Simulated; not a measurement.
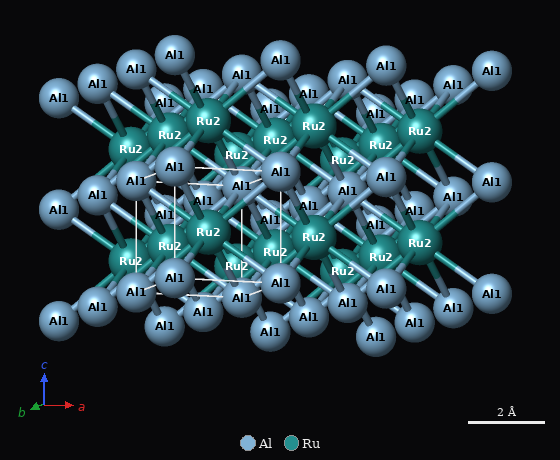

Reference structure: solid AlRu (set up in Pm-3m). Style: ball-and-stick. Shown: the cell of the calculation, repeated 3 × 3 × 2 with one cell outlined, from a free direction.

Computed with DFT r2SCAN, scalar-relativistic, plane waves, PAW. Settings: plane-wave cutoff 500 eV; k-point mesh 18 × 18 × 18; occupations gaussian; smearing width 0.1 eV; no spin polarisation.

Change: Equal strain along all axes, +4.5 %, is applied. Symmetry leaves the atoms no freedom, so this is a single point.

The input:
```yaml
crystal:
  lattice:
    - [3.1167077348, 0.0, 0.0]
    - [0.0, 3.1167077348, 0.0]
    - [0.0, 0.0, 3.1167077348]
  atoms:
    - { symbol: Al, position: [0.0, 0.0, 0.0] }
    - { symbol: Ru, position: [0.5, 0.5, 0.5] }
basis:
  ecutwfc: 500
kpoints:
  mp_grid: { grid: [18, 18, 18] }
hamiltonian:
  xc: r2scan
scf:
  occupations: { method: gaussian, width: 0.1 }
output:
  forces: true
  stress: true
  eigenvalues: true
  write_density: true
  write_potential: true
  elf: true
  volumetric_format: npy
```

Launched with:
```bash
dft run input.yaml --threads 1 --pin off --max-ram 2560MiB --backend cpu --events-out ev --progress --plain --runs-dir out
```

What is the effect?

Answer. Near-neighbour distances before and after: Al–Ru 2.583 → 2.699 Å. The space group stays Pm-3m (No. 221). It costs 145 meV per atom. Pressure: −0.1 GPa before, −21.9 GPa after. All forces vanish by symmetry.

The changed structure in the same view:

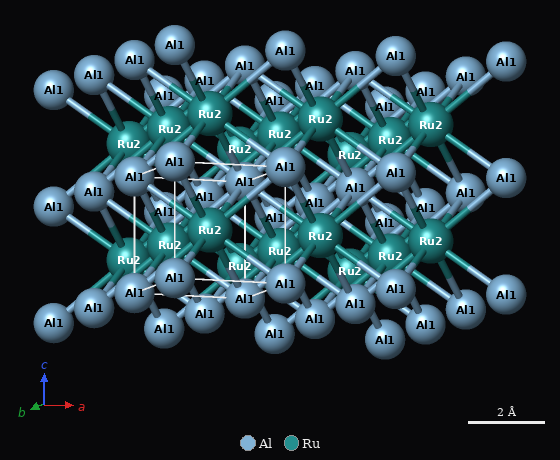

Of two of the runs behind this (r2SCAN single point; inputs of 2 atoms), the shorter took 10 s of wall time and the longer 12 s, on one thread of Arm Neoverse V1 or Arm Neoverse V2. The hosts were shared, so the times are rough. The program was a development build.
